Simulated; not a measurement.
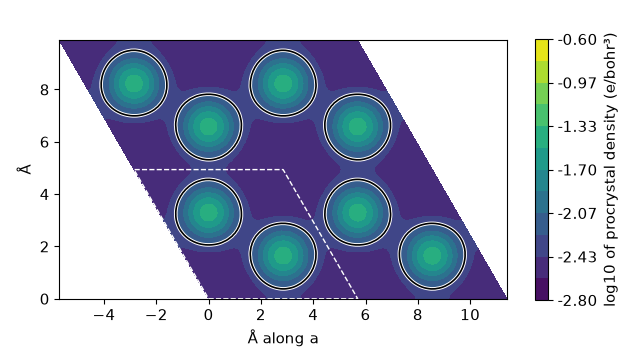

Procrystal electron density of K$_{4}$HgP$_{2}$ (R-3m), computed on the section z = 0.500 (parallel to a and b; the dashed line is one cell). It is the sum of the densities of spherically averaged neutral Hartree-Fock atoms, not a self-consistent density. The black line is the 0.005 e/bohr³ contour that bounds the voids. From Rb on the atoms have core potentials, so only their outer electrons count. The usual level for crystal voids is 0.002 e/bohr³; this crystal has almost no region below it, so a higher level is used, which marks the interstitial space of lowest density.

The cell is taken from coordinates from a relaxation with DFT, PBE, plane waves, PAW.

```cif
data_structure
_symmetry_space_group_name_H-M 'P 1'
_symmetry_Int_Tables_number 1
_cell_length_a 5.7010
_cell_length_b 5.7010
_cell_length_c 27.3067
_cell_angle_alpha 90.000
_cell_angle_beta 90.000
_cell_angle_gamma 120.000
_cell_volume 768.61
loop_
_atom_site_label
_atom_site_type_symbol
_atom_site_fract_x
_atom_site_fract_y
_atom_site_fract_z
_atom_site_occupancy
K1 K 0.66667 0.33333 0.72459 1
K2 K 0.66667 0.33333 0.94207 1
K3 K 0.33333 0.66667 0.87390 1
K4 K 0.00000 0.00000 0.79277 1
Hg1 Hg 0.00000 0.00000 0.00000 1
P1 P 0.33333 0.66667 0.75513 1
P2 P 0.00000 0.00000 0.91154 1
K5 K 0.33333 0.66667 0.05793 1
K6 K 0.33333 0.66667 0.27541 1
K7 K 0.00000 0.00000 0.20723 1
K8 K 0.66667 0.33333 0.12610 1
Hg2 Hg 0.66667 0.33333 0.33333 1
P3 P 0.00000 0.00000 0.08846 1
P4 P 0.66667 0.33333 0.24487 1
K9 K 0.00000 0.00000 0.39126 1
K10 K 0.00000 0.00000 0.60874 1
K11 K 0.66667 0.33333 0.54057 1
K12 K 0.33333 0.66667 0.45943 1
Hg3 Hg 0.33333 0.66667 0.66667 1
P5 P 0.66667 0.33333 0.42179 1
P6 P 0.33333 0.66667 0.57821 1
```

### What share of the cell is void by this measure?

The voids take about 34 % of the cell (260 Å³ of 768.6 Å³) and are bounded by about 470 Å² of surface per cell.

### What shape does the empty space take in three dimensions?

Where they connect, they form a three-dimensional network.

### How low does the density fall, and where?

To about 0.0025 e/bohr³ near 0.00, 0.00, 0.50 (fractional), 3.0 Å from the nearest nucleus.

### At what density do the voids first join through the crystal?

At about 0.0028 e/bohr³, as a two-dimensional network in layers parallel to (001).

Timing: the PBE relaxation behind this (7 atoms in its input) needed 27 s (wall time) on 2 threads of AMD EPYC 7R13 (Zen 3), with a peak memory of 0.87 GiB. The command was `dft run input.yaml --threads 2 --pin off --max-ram 20275MiB --backend cpu --events-out ev --progress --plain --runs-dir out`. The host was shared, so the time is rough. The program was a development build.
